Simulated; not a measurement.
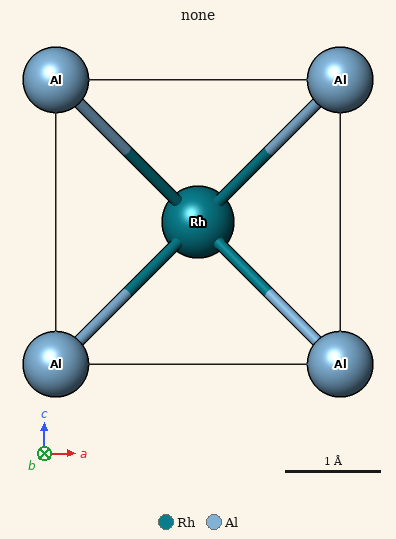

Solid AlRh (set up in Pm-3m), relaxed (cell and atoms) with several dispersion corrections. The picture shows the result with none. The picture is a ball-and-stick view of the cell of the calculation, seen along the b axis.

Computed with an electronic-structure code: PBE, built-in PAW. (plane-wave cutoff 420 eV; k-point mesh 9 × 9 × 9; occupations fermi-dirac; smearing width 0.05 eV; no spin polarisation; cell and atoms relaxed; force threshold 0.01 eV/Å)

```tsv
dispersion correction	volume (Å³/atom)	a (Å)
none	13.511	3.001
D3(BJ)	13.071	2.968
D3(BJ)-ATM	13.158	2.974
D4	?	?
```

Question: Fill in the missing row.

Answer: With D4 the volume is the smallest of the series, below D3(BJ) (13.071). The calculation gives 13.052 Å³/atom (a = 2.966 Å). In order of volume: D4 < D3(BJ) < D3(BJ)-ATM < none; the spread is 3.5 %.

Whether another phase lies lower wasn't checked.

Time and hardware: 4 timed runs behind this (inputs of 2 atoms) needed 2.7 to 3.9 s of wall time each, on 2 threads of Intel Xeon Platinum 8259CL (Skylake/Cascade Lake). The hosts were shared, so the times are rough. The program was a development build.
